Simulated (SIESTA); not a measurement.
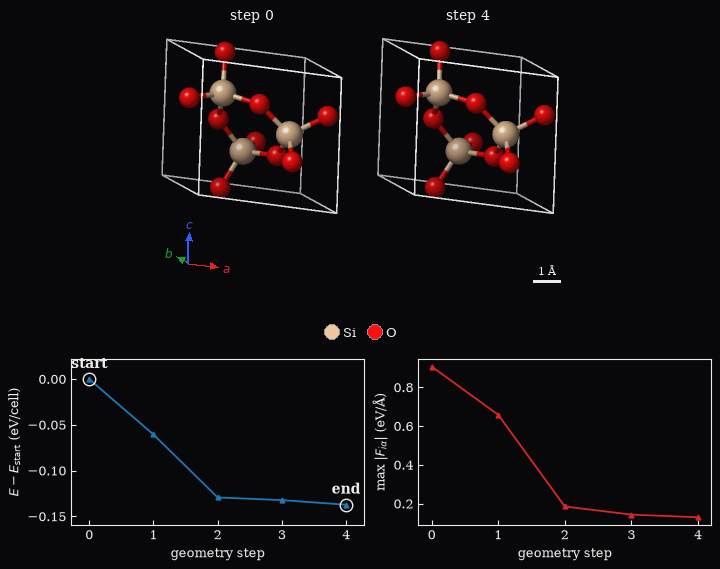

First and last geometry of a relaxation of a crystal of SiO₂ (set up in R32), with the history of the run. A ball-and-stick model of the cell of the calculation, seen slightly off an axis.

The run lets cell and atoms move.

These are results of Kohn-Sham DFT of a periodic cell, PBE with D4, PseudoDojo 0.4 standard, converted to PSML in SIESTA, not measurements.

Input
```python
from ase import Atoms
from ase.calculators.siesta import Siesta
from ase.units import Ry, GPa
from ase.calculators.mixing import SumCalculator
from dftd4.ase import DFTD4
from ase.optimize import BFGS
from ase.filters import FrechetCellFilter

atoms = Atoms(
    ['Si', 'Si', 'Si', 'O', 'O', 'O', 'O', 'O', 'O'],
    cell=[
        [3.9755720963, 2.29529762, 2.6165425814],
        [-3.9755720963, 2.29529762, 2.6165425814],
        [0.0, -4.59059524, 2.6165425814],
    ],
    scaled_positions=[
        [0.28432908, 0.5, 0.71567092],
        [0.5, 0.71567092, 0.28432908],
        [0.71567092, 0.28432908, 0.5],
        [0.333518335, 0.666481665, 0.0],
        [0.666481665, 0.0, 0.333518335],
        [0.0, 0.333518335, 0.666481665],
        [0.69051177, 0.5, 0.30948823],
        [0.5, 0.30948823, 0.69051177],
        [0.30948823, 0.69051177, 0.5],
    ],
    pbc=True,
)

fdf = {
    'SCFMustConverge': False,
    'OccupationFunction': 'FD',
    'ElectronicTemperature': '0.05 eV',
    'MaxSCFIterations': '120',
    'SCF.Mixer.Method': 'Pulay',
    'SCF.Mixer.Weight': '0.25',
    'SCF.Mixer.History': '8',
    'SCF.DM.Tolerance': '5.0e-05',
    'SCF.H.Tolerance': '1.0e-03 eV',
    'WriteForces': 'true',
    'Charge.Mulliken': 'end',
}
calc = Siesta(
    label="SiO2",
    command="siesta < PREFIX.fdf > PREFIX.out",
    pseudo_path="pseudos",
    pseudo_qualifier="",
    xc=('GGA', 'PBE'),
    basis_set="DZP",
    mesh_cutoff=800 * Ry,
    energy_shift=0.003 * Ry,
    kpts=[5, 5, 5],
    spin="non-polarized",
    fdf_arguments=fdf,
)
disp = DFTD4(method="PBE")
atoms.calc = SumCalculator([calc, disp])

opt = BFGS(FrechetCellFilter(atoms), trajectory="relax.traj")
converged = opt.run(fmax=0.04, steps=40)
print("converged:", converged)
print("cell (A):", atoms.cell.cellpar().round(5))
print("scaled positions:")
print(atoms.get_scaled_positions().round(6))
print(f"energy = {atoms.get_potential_energy():.6f} eV")
free = (calc.get_potential_energy(atoms, force_consistent=True) + disp.get_potential_energy(atoms))
print(f"free energy = {free:.6f} eV")
print("forces (eV/A):")
print(atoms.get_forces(apply_constraint=False).round(6))
print("stress (GPa, Voigt order, tension positive):", (atoms.get_stress() / GPa).round(4))
```

Run as
```bash
python run.py
```

Q: Did the run converge, and what did it change?

A: The run was cut off at its time limit before it had confirmed the relaxation, so the last structure need not be the relaxed one. After 4 geometry steps the energy has fallen by 0.137 eV per cell of the calculation. The largest force component goes from 0.91 to 0.13 eV/Å. The pressure goes from 5.02 to −0.35 GPa. The largest moves relative to the cell, 0.052 Å, are those of O atoms. Si stays in place. Cell: a = b = c 5.284 → 5.303 Å (+0.4 %). Volume +1.1 %. Near-neighbour distances that change, for instance: O–Si 1.624 → 1.650 Å, O–Si 1.608 → 1.630 Å. Bond angles that change, for instance: Si–O–Si 146.3° → 142.8°, O–Si–O 107.8° → 110.7°, Si–O–Si 132.2° → 129.3°. The space group stays R32 (No. 155). The run took 7.4 min on 1 thread of Arm Neoverse V1, with other jobs on the host, peak memory 0.55 GiB.

```json
{"step": "0", "E − E(0), meV/atom": "0.00", "largest force component, eV/Å": "0.9078", "pressure, GPa": "5.02", "volume, Å³/atom": "15.918"}
{"step": "1", "E − E(0), meV/atom": "-6.72", "largest force component, eV/Å": "0.6589", "pressure, GPa": "3.77", "volume, Å³/atom": "15.955"}
{"step": "2", "E − E(0), meV/atom": "-14.36", "largest force component, eV/Å": "0.1856", "pressure, GPa": "0.50", "volume, Å³/atom": "16.058"}
{"step": "3", "E − E(0), meV/atom": "-14.68", "largest force component, eV/Å": "0.1436", "pressure, GPa": "0.18", "volume, Å³/atom": "16.070"}
{"step": "4", "E − E(0), meV/atom": "-15.24", "largest force component, eV/Å": "0.1297", "pressure, GPa": "-0.35", "volume, Å³/atom": "16.090"}
```
